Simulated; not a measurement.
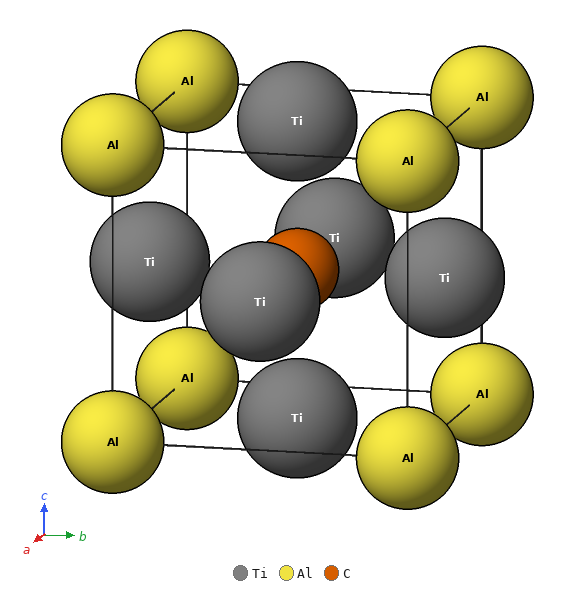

This spheres-only model is shown slightly off an axis. The edges of the simulation cell are marked.

```xyz
5
Lattice="4.1788 0.0000 0.0000 0.0000 4.1788 0.0000 0.0000 0.0000 4.1788" Properties=species:S:1:pos:R:3 pbc="T T T"
Ti    2.0894    2.0894    4.1788
Ti    2.0894    0.0000    2.0894
Ti    0.0000    2.0894    2.0894
Al    0.0000    4.1788    4.1788
C     2.0894    2.0894    2.0894
```

Run with DFT r2SCAN, scalar-relativistic, plane waves, PAW and these settings: a basis cut at 500 eV, the zone sampled with 10×10×10 points, Gaussian smearing of 0.1 eV, no spin polarisation.

What are the atomic charges by Bader's partition?

Ti +1.25 e; Al -1.37 e; C -2.40 e.

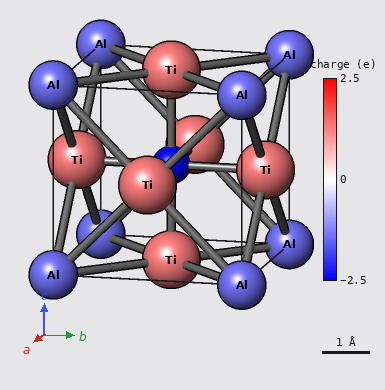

The atoms coloured by those charges.

The cell started as a structure listed in the Materials Project. Earlier steps of the study may have refined or changed the cell and positions. It was the input of a calculation with the program.

The r2SCAN single point behind this (5 atoms in its input) needed 74 s on one thread of Arm Neoverse V2, with a peak memory of 0.54 GiB. The host was shared, so the time is rough. The program was a development build.
